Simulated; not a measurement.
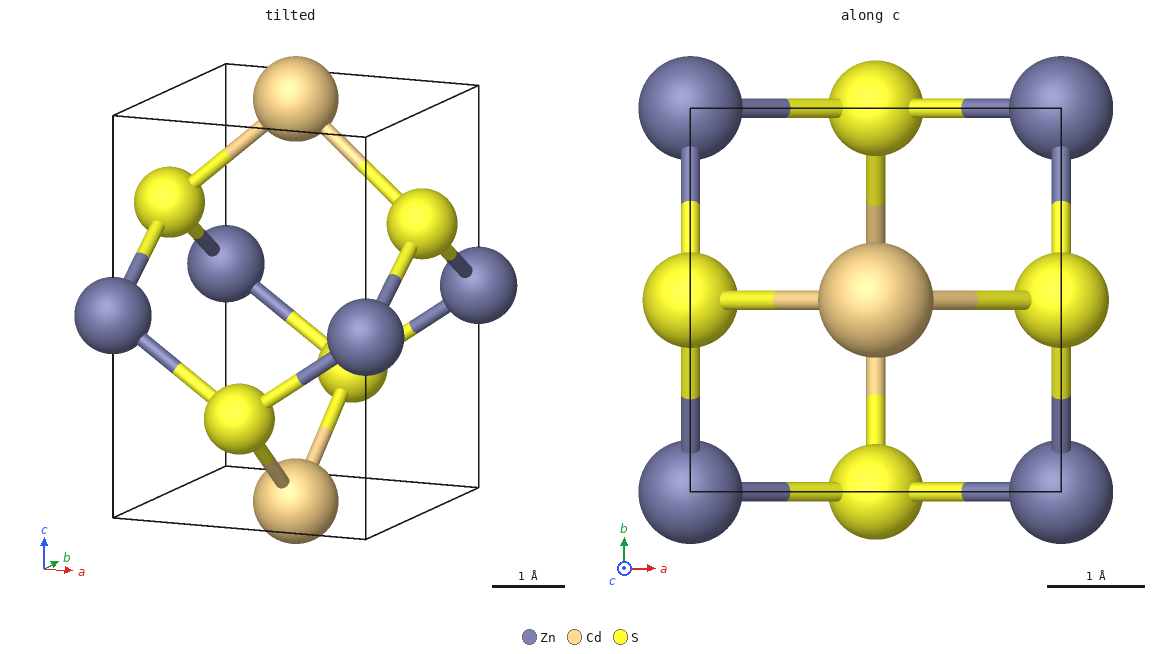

We look at a ball-and-stick model of the crystal slightly off an axis and along the c axis. Atoms at the boundary of the conventional unit cell (the box) are drawn once for each face, edge or corner they touch.

ZnCdS$_{2}$, space group Pmm2 (No. 25), a = 3.823 Å, b = 3.957 Å, c = 5.701 Å, α = 90.00°, β = 90.00°, γ = 90.00°. The initial geometry was a structure listed in the Materials Project. The cell was then strained or its atoms displaced on purpose. A calculation with the program used it as input.

This one geometry was computed with an electronic-structure code (DFT, plane waves, PAW) at three levels of theory: HSE06, PBE and r2SCAN. It was relaxed with r2SCAN and then strained.

> Which level gives the highest pressure at this volume, and what does that say about its equilibrium volume?

Highest: PBE (4.2 GPa), which points to the largest equilibrium volume. Lowest, with the smallest volume: r2SCAN (2.5 GPa). Levels within 0.5 GPa of each other can't be told apart.

> How does the band gap change with the level of theory?

PBE: a gap of 1.42 eV, direct; r2SCAN: a gap of 1.91 eV, direct; HSE06: a gap of 2.54 eV, direct.

> Collect the results in a table.

| level | cutoff (eV) | k-mesh of the run's cell | gap (eV) | pressure (GPa) |
| --- | --- | --- | --- | --- |
| HSE06 | 420 | 4×4×4 | 2.54 | 3.4 |
| PBE | 420 | 6×6×4 | 1.42 | 4.2 |
| r2SCAN | 500 | 6×6×4 | 1.91 | 2.5 |

Gaps are taken on the k-mesh, the band path or extra points of each run.

Wall time of the runs with 4 atoms in the input: PBE single point, 5.5 s; r2SCAN single point, 15 s; HSE06 single point, 88 s. They ran on 4 threads of Arm Neoverse N1. Launch command: `dft run input.yaml --threads 4 --pin off --max-ram 3686MiB --backend cpu --events-out ev --progress --plain --runs-dir out`. The times give a sense of scale, and aren't a controlled comparison. The hosts were shared, and the program was a development build.
